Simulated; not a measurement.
Geometry relaxation, with input and output: W₄HS₈ (part 3 of 3)

W₄HS₈ (slab, 13 atoms in the cell); DFT PBE+D3(BJ), scalar-relativistic, plane waves, PAW, spin-polarised; cutoff 420 eV, 3×3×1 k-mesh, Gaussian smearing of 0.05 eV, collinear spins. The structure derives from an entry of the Crystallography Open Database. The input holds or restrains some coordinates. It belongs to a series of runs on one base structure; here: 1 H a cell, anchor, over a top S site.

Geometry of the input (Å; fractional positions):
```
6.3144  0.0000  0.0000
-3.1572  5.4684  0.0000
0.0000  0.0000  21.1453
S  0.6667  0.3333  0.3783
S  0.6667  0.8333  0.3783
S  0.1667  0.3333  0.3783
S  0.1667  0.8333  0.3783
W  0.3333  0.1667  0.4529
W  0.3333  0.6667  0.4529
W  0.8333  0.1667  0.4529
W  0.8333  0.6667  0.4529
S  0.6667  0.3333  0.5275
S  0.6667  0.8333  0.5275
S  0.1667  0.3333  0.5275
S  0.1667  0.8333  0.5275
H  0.1667  0.8333  0.6249
```

**Trajectory as extended XYZ (Å, eV, eV/Å), 11 frames, from step=1 to step=11**
```
13
Lattice="6.3144 0.0000 0.0000 -3.1572 5.4684 0.0000 0.0000 0.0000 21.1453" Properties=species:S:1:pos:R:3:forces:R:3 step=1 energy=-48783.04708
S     3.1572    1.8228    8.0000   -0.0195   0.0112  -0.0034
S     1.5786    4.5570    8.0000    0.0000  -0.0225  -0.0034
S     0.0000    1.8228    8.0000    0.0195   0.0112  -0.0034
S    -1.5786    4.5570    8.0000    0.0000   0.0000  -0.0499
W     1.5786    0.9114    9.5770    0.0000  -0.0836   0.0137
W     0.0000    3.6456    9.5770   -0.0724   0.0418   0.0137
W     4.7358    0.9114    9.5770    0.0000   0.0000  -0.0034
W     3.1572    3.6456    9.5770    0.0724   0.0418   0.0137
S     3.1572    1.8228   11.1541    0.0220  -0.0127   0.0481
S     1.5786    4.5570   11.1541    0.0000   0.0254   0.0481
S     0.0000    1.8228   11.1541   -0.0220  -0.0127   0.0481
S    -1.5786    4.5570   11.1541    0.0000   0.0000  -0.1010
H    -1.5786    4.5570   13.2141    0.0000   0.0000  -0.0209
13
Lattice="6.3144 0.0000 0.0000 -3.1572 5.4684 0.0000 0.0000 0.0000 21.1453" Properties=species:S:1:pos:R:3:forces:R:3 step=2 energy=-48783.04823
S     3.1572    1.8228    8.0000   -0.0209   0.0121   0.0296
S     1.5786    4.5570    8.0000    0.0000  -0.0241   0.0296
S     0.0000    1.8228    8.0000    0.0209   0.0121   0.0296
S    -1.5786    4.5570    8.0000    0.0000   0.0000  -0.0655
W     1.5786    0.9094    9.5783    0.0000   0.0121   0.0004
W    -0.0018    3.6466    9.5783    0.0105  -0.0060   0.0004
W     4.7358    0.9114    9.5779    0.0000   0.0000  -0.0004
W     3.1590    3.6466    9.5783   -0.0105  -0.0060   0.0004
S     3.1593    1.8216   11.1583   -0.0071   0.0041  -0.0076
S     1.5786    4.5594   11.1583    0.0000  -0.0082  -0.0076
S    -0.0021    1.8216   11.1583    0.0071   0.0041  -0.0076
S    -1.5786    4.5570   11.1478    0.0000   0.0000   0.0285
H    -1.5786    4.5570   13.2001    0.0000   0.0000  -0.0299
13
Lattice="6.3144 0.0000 0.0000 -3.1572 5.4684 0.0000 0.0000 0.0000 21.1453" Properties=species:S:1:pos:R:3:forces:R:3 step=3 energy=-48783.05083
S     3.1572    1.8228    8.0000   -0.0236   0.0136   0.0340
S     1.5786    4.5570    8.0000    0.0000  -0.0273   0.0340
S     0.0000    1.8228    8.0000    0.0236   0.0136   0.0340
S    -1.5786    4.5570    8.0000    0.0000   0.0000  -0.0849
W     1.5786    0.9091    9.5784    0.0000   0.0078  -0.0052
W    -0.0020    3.6468    9.5784    0.0067  -0.0039  -0.0052
W     4.7358    0.9114    9.5783    0.0000   0.0000  -0.0023
W     3.1592    3.6468    9.5784   -0.0067  -0.0039  -0.0052
S     3.1593    1.8216   11.1592   -0.0045   0.0026  -0.0105
S     1.5786    4.5595   11.1592    0.0000  -0.0052  -0.0105
S    -0.0021    1.8216   11.1592    0.0045   0.0026  -0.0105
S    -1.5786    4.5570   11.1452    0.0000   0.0000   0.0915
H    -1.5786    4.5570   13.1373    0.0000   0.0000  -0.0591
13
Lattice="6.3144 0.0000 0.0000 -3.1572 5.4684 0.0000 0.0000 0.0000 21.1453" Properties=species:S:1:pos:R:3:forces:R:3 step=4 energy=-48783.06030
S     3.1572    1.8228    8.0000   -0.0382   0.0221   0.0510
S     1.5786    4.5570    8.0000    0.0000  -0.0442   0.0510
S     0.0000    1.8228    8.0000    0.0382   0.0221   0.0510
S    -1.5786    4.5570    8.0000    0.0000   0.0000  -0.1283
W     1.5786    0.9072    9.5792    0.0000   0.0013  -0.0128
W    -0.0037    3.6477    9.5792    0.0011  -0.0007  -0.0128
W     4.7358    0.9114    9.5785    0.0000   0.0000  -0.0027
W     3.1609    3.6477    9.5792   -0.0011  -0.0007  -0.0128
S     3.1603    1.8210   11.1610   -0.0079   0.0045  -0.0154
S     1.5786    4.5606   11.1610    0.0000  -0.0091  -0.0154
S    -0.0031    1.8210   11.1610    0.0079   0.0045  -0.0154
S    -1.5786    4.5570   11.1445    0.0000   0.0000   0.1543
H    -1.5786    4.5570   13.0170    0.0000   0.0000  -0.0918
13
Lattice="6.3144 0.0000 0.0000 -3.1572 5.4684 0.0000 0.0000 0.0000 21.1453" Properties=species:S:1:pos:R:3:forces:R:3 step=5 energy=-48783.07858
S     3.1572    1.8228    8.0000   -0.0430   0.0248   0.0386
S     1.5786    4.5570    8.0000    0.0000  -0.0496   0.0386
S     0.0000    1.8228    8.0000    0.0430   0.0248   0.0386
S    -1.5786    4.5570    8.0000    0.0000   0.0000  -0.2484
W     1.5786    0.9046    9.5796    0.0000  -0.0970   0.0759
W    -0.0059    3.6490    9.5796   -0.0840   0.0485   0.0759
W     4.7358    0.9114    9.5782    0.0000   0.0000  -0.0037
W     3.1631    3.6490    9.5796    0.0840   0.0485   0.0759
S     3.1605    1.8209   11.1610   -0.0026   0.0015   0.0136
S     1.5786    4.5608   11.1610    0.0000  -0.0030   0.0136
S    -0.0033    1.8209   11.1610    0.0026   0.0015   0.0136
S    -1.5786    4.5570   11.1474    0.0000   0.0000   0.3651
H    -1.5786    4.5570   12.9484    0.0000   0.0000  -0.4975
13
Lattice="6.3144 0.0000 0.0000 -3.1572 5.4684 0.0000 0.0000 0.0000 21.1453" Properties=species:S:1:pos:R:3:forces:R:3 step=6 energy=-48783.19929
S     3.1572    1.8228    8.0000   -0.0795   0.0459   0.1264
S     1.5786    4.5570    8.0000    0.0000  -0.0918   0.1264
S     0.0000    1.8228    8.0000    0.0795   0.0459   0.1264
S    -1.5786    4.5570    8.0000    0.0000   0.0000  -0.3657
W     1.5786    0.8978    9.5848    0.0000  -0.0852  -0.0064
W    -0.0118    3.6524    9.5848   -0.0738   0.0426  -0.0064
W     4.7358    0.9114    9.5807    0.0000   0.0000  -0.0245
W     3.1690    3.6524    9.5848    0.0738   0.0426  -0.0064
S     3.1620    1.8201   11.1682   -0.0028   0.0016  -0.0061
S     1.5786    4.5625   11.1682    0.0000  -0.0032  -0.0061
S    -0.0048    1.8201   11.1682    0.0028   0.0016  -0.0061
S    -1.5786    4.5570   11.1418    0.0000   0.0000   0.7261
H    -1.5786    4.5570   12.7534    0.0000   0.0000  -0.6780
13
Lattice="6.3144 0.0000 0.0000 -3.1572 5.4684 0.0000 0.0000 0.0000 21.1453" Properties=species:S:1:pos:R:3:forces:R:3 step=7 energy=-48783.25337
S     3.1572    1.8228    8.0000   -0.0883   0.0510   0.1182
S     1.5786    4.5570    8.0000    0.0000  -0.1019   0.1182
S     0.0000    1.8228    8.0000    0.0883   0.0510   0.1182
S    -1.5786    4.5570    8.0000    0.0000   0.0000  -0.5545
W     1.5786    0.8906    9.5851    0.0000  -0.0472   0.0400
W    -0.0180    3.6560    9.5851   -0.0409   0.0236   0.0400
W     4.7358    0.9114    9.5791    0.0000   0.0000  -0.0072
W     3.1752    3.6560    9.5851    0.0409   0.0236   0.0400
S     3.1613    1.8204   11.1662    0.0204  -0.0118   0.0258
S     1.5786    4.5618   11.1662    0.0000   0.0235   0.0258
S    -0.0041    1.8204   11.1662   -0.0204  -0.0118   0.0258
S    -1.5786    4.5570   11.1466    0.0000   0.0000   0.6093
H    -1.5786    4.5570   12.6807    0.0000   0.0000  -0.5996
13
Lattice="6.3144 0.0000 0.0000 -3.1572 5.4684 0.0000 0.0000 0.0000 21.1453" Properties=species:S:1:pos:R:3:forces:R:3 step=8 energy=-48783.10732 accepted=F
S     3.1572    1.8228    8.0000   -0.1818   0.1050   0.3657
S     1.5786    4.5570    8.0000    0.0000  -0.2099   0.3657
S     0.0000    1.8228    8.0000    0.1818   0.1050   0.3657
S    -1.5786    4.5570    8.0000    0.0000   0.0000  -0.4751
W     1.5786    0.8748    9.6047    0.0000   0.0544  -0.1070
W    -0.0317    3.6639    9.6047    0.0471  -0.0272  -0.1070
W     4.7358    0.9114    9.5806    0.0000   0.0000   0.0315
W     3.1889    3.6639    9.6047   -0.0471  -0.0272  -0.1070
S     3.1706    1.8151   11.1820   -0.0594   0.0343  -0.0685
S     1.5786    4.5725   11.1820    0.0000  -0.0686  -0.0685
S    -0.0134    1.8151   11.1820    0.0594   0.0343  -0.0685
S    -1.5786    4.5570   11.1874    0.0000   0.0000  -2.7908
H    -1.5786    4.5570   12.4863    0.0000   0.0000   2.6630
13
Lattice="6.3144 0.0000 0.0000 -3.1572 5.4684 0.0000 0.0000 0.0000 21.1453" Properties=species:S:1:pos:R:3:forces:R:3 step=9 energy=-48783.28110
S     3.1572    1.8228    8.0000   -0.1122   0.0648   0.1818
S     1.5786    4.5570    8.0000    0.0000  -0.1296   0.1818
S     0.0000    1.8228    8.0000    0.1122   0.0648   0.1818
S    -1.5786    4.5570    8.0000    0.0000   0.0000  -0.5679
W     1.5786    0.8858    9.5896    0.0000  -0.0110   0.0026
W    -0.0222    3.6585    9.5896   -0.0095   0.0055   0.0026
W     4.7358    0.9114    9.5796    0.0000   0.0000  -0.0060
W     3.1794    3.6585    9.5896    0.0095   0.0055   0.0026
S     3.1633    1.8193   11.1699    0.0053  -0.0031   0.0064
S     1.5786    4.5640   11.1699    0.0000   0.0062   0.0064
S    -0.0061    1.8193   11.1699   -0.0053  -0.0031   0.0064
S    -1.5786    4.5570   11.1553    0.0000   0.0000   0.1880
H    -1.5786    4.5570   12.6249    0.0000   0.0000  -0.1863
13
Lattice="6.3144 0.0000 0.0000 -3.1572 5.4684 0.0000 0.0000 0.0000 21.1453" Properties=species:S:1:pos:R:3:forces:R:3 step=10 energy=-48783.28303
S     3.1572    1.8228    8.0000   -0.1193   0.0689   0.1913
S     1.5786    4.5570    8.0000    0.0000  -0.1378   0.1913
S     0.0000    1.8228    8.0000    0.1193   0.0689   0.1913
S    -1.5786    4.5570    8.0000    0.0000   0.0000  -0.5765
W     1.5786    0.8845    9.5904    0.0000  -0.0041   0.0030
W    -0.0233    3.6591    9.5904   -0.0036   0.0021   0.0030
W     4.7358    0.9114    9.5793    0.0000   0.0000   0.0012
W     3.1805    3.6591    9.5904    0.0036   0.0021   0.0030
S     3.1639    1.8190   11.1704    0.0001  -0.0001   0.0010
S     1.5786    4.5647   11.1704    0.0000   0.0001   0.0010
S    -0.0067    1.8190   11.1704   -0.0001  -0.0001   0.0010
S    -1.5786    4.5570   11.1582    0.0000   0.0000   0.0132
H    -1.5786    4.5570   12.6101    0.0000   0.0000  -0.0237
13
Lattice="6.3144 0.0000 0.0000 -3.1572 5.4684 0.0000 0.0000 0.0000 21.1453" Properties=species:S:1:pos:R:3:forces:R:3 step=11 energy=-48783.28303
S     3.1572    1.8228    8.0000   -0.1193   0.0689   0.1913
S     1.5786    4.5570    8.0000    0.0000  -0.1378   0.1913
S     0.0000    1.8228    8.0000    0.1193   0.0689   0.1913
S    -1.5786    4.5570    8.0000    0.0000   0.0000  -0.5765
W     1.5786    0.8845    9.5904    0.0000  -0.0041   0.0030
W    -0.0233    3.6591    9.5904   -0.0036   0.0021   0.0030
W     4.7358    0.9114    9.5793    0.0000   0.0000   0.0012
W     3.1805    3.6591    9.5904    0.0036   0.0021   0.0030
S     3.1639    1.8190   11.1704    0.0001  -0.0001   0.0010
S     1.5786    4.5647   11.1704    0.0000   0.0001   0.0010
S    -0.0067    1.8190   11.1704   -0.0001  -0.0001   0.0010
S    -1.5786    4.5570   11.1582    0.0000   0.0000   0.0132
H    -1.5786    4.5570   12.6101    0.0000   0.0000  -0.0237
```

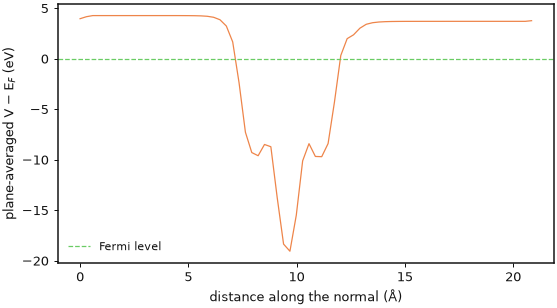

Fig. 1: Plane average of the electrostatic potential energy of an electron across the cell, from the Fermi level. The vacuum level lies 3.71 eV above the Fermi level on the upper side and 4.28 eV on the lower.

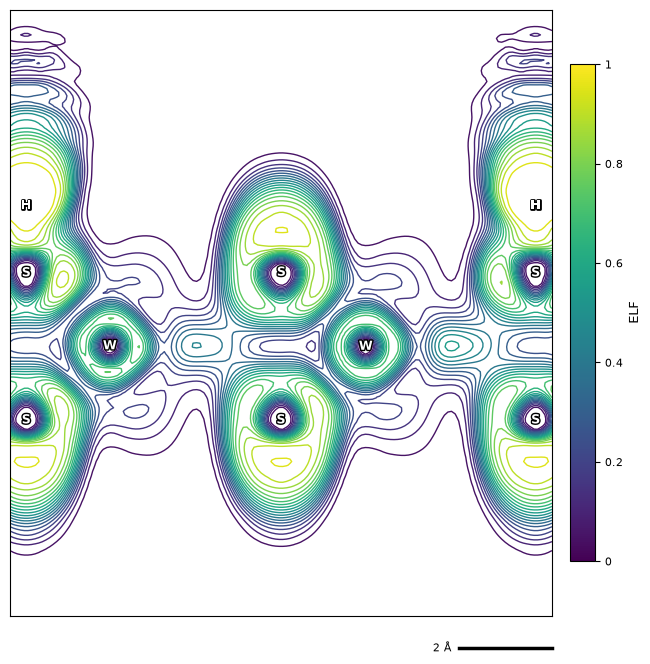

Fig. 2: ELF on the (110) plane of the calculation cell, a cut from vacuum to vacuum. W–S (2.38 Å): the ELF is about 0.40 at the midpoint. W–S (2.40 Å): the ELF is about 0.45 at the midpoint. The strong features right at W lie inside the PAW spheres (semicore, d or f shells) and say nothing about bonding. The plotted fields are those of the smooth pseudo-waves, so they aren't physical inside the PAW spheres.

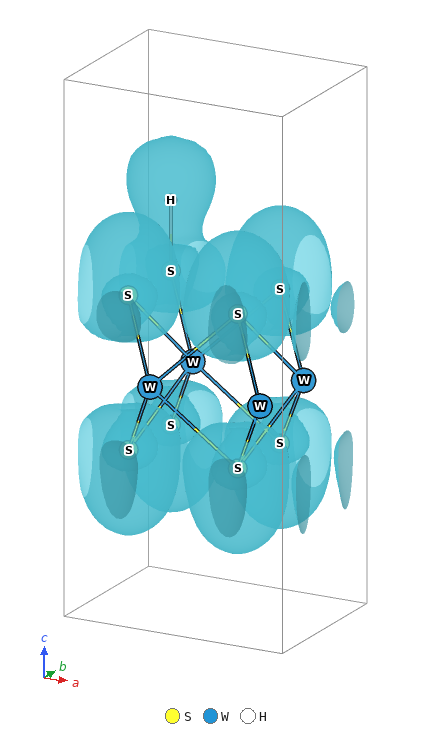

Fig. 3: Isosurface of the ELF at 0.7 (cyan), seen slightly off an axis. Only the valence region is drawn (cores and ρ < 0.01 e/Å³ removed). Sticks mark near contacts. W–S (2.38 Å): the ELF is about 0.40 at the midpoint.

**Results in brief**

- outcome: converged under the restraints of the input
- electrons treated: 105
- free energy: −48783.2830 eV
- work function, top face: 3.71 eV
- work function, bottom face: 4.28 eV
- Fermi energy: 0.935 eV
- gap on the k-point mesh: none (metallic)
- net moment of the cell: 0.56 μB
- integrated absolute moment: 0.58 μB
- final volume: 730.14 Å³
- work function (upper face): 3.71 eV
- largest force (length of the vector) at the end, held atoms and coordinates included: 0.577 eV/Å
- wall time: 35 s (CPU time 2.3 min)
- peak memory: 1.5 GiB

**Notes**

Warnings of the run: the exchange-correlation potential is rough where the density is thin. Spin–orbit coupling is left out, which matters for W.

Hardware: 4 threads of AMD EPYC 9R45 (Zen 5). The host was shared, and the program was a development build.
